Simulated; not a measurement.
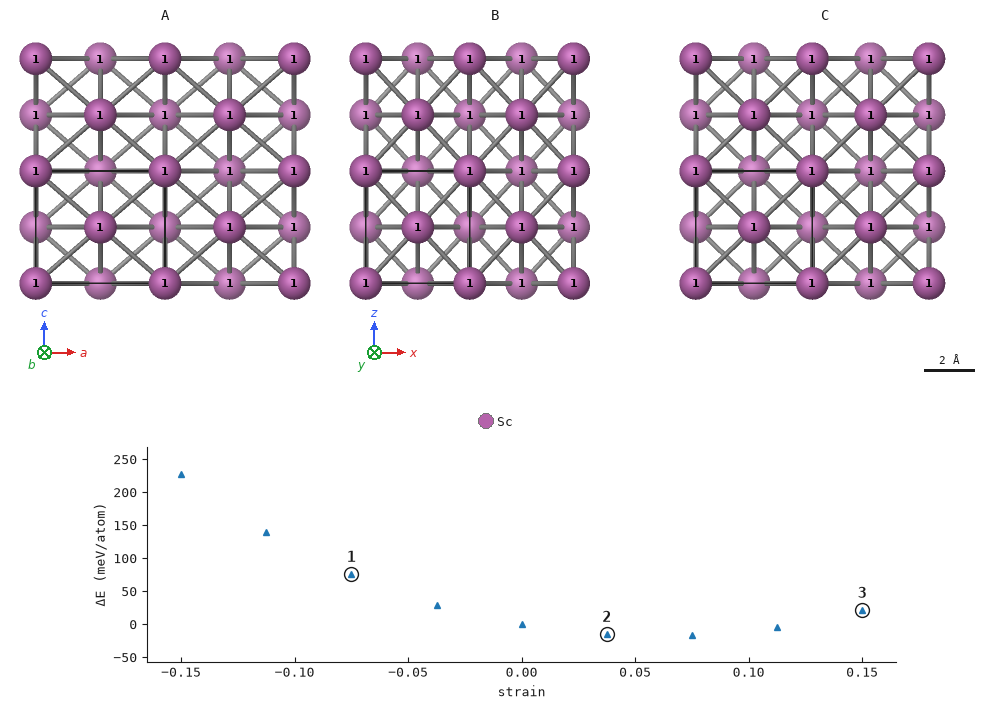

A crystal of Sc (Fm-3m): the cell is strained along x alone, with the atoms kept at their fractional coordinates. x, y and z are the Cartesian axes of the input. The frames are shuffled; the numbered points of the plot belong to them. Style: ball-and-stick. Shown: the conventional cell (4 times the calculation's cell), repeated 2 × 1 × 2 with one cell outlined, along the b axis. Lengths and directions refer to the drawn axes.

All numbers below come from an electronic-structure code, DFT r2SCAN, scalar-relativistic, plane waves, PAW. Settings: plane-wave cutoff 500 eV; k-point mesh 18 × 18 × 18; occupations gaussian; smearing width 0.15 eV; no spin polarisation. Energies (free energies at the smearing named) are counted from the cell as listed in its source, which wasn't relaxed.

> Which frame belongs to which numbered point?

Point 1 is frame B (the strain −0.075, 75.9 meV/atom); 2 is frame C (the strain 0.0375, −15.0 meV/atom); 3 is frame A (the strain 0.15, 21.3 meV/atom). Of the computed points the lowest is at the strain 0.075, −16.1 meV/atom. The end points stand at 227.7 meV/atom (−0.15) and 21.3 meV/atom (0.15). The unrelaxed reference is under a pressure of 4.1 GPa, which tilts the curve. The distortion takes the space group from Fm-3m to I4/mmm. At the strain −0.15 the cell of the drawing goes a 4.541 → 3.860 Å.

Timing: 9 of the runs behind this (r2SCAN single point) took 7.1 to 17 s of wall time each (median 13 s), on one thread of Arm Neoverse V1 (where recorded). Launch command of the longest: `dft run input.yaml --threads 1 --pin off --max-ram 1228MiB --backend cpu --events-out ev --progress --plain --runs-dir out`. Some hosts were shared, so the times are rough. The program was a development build.
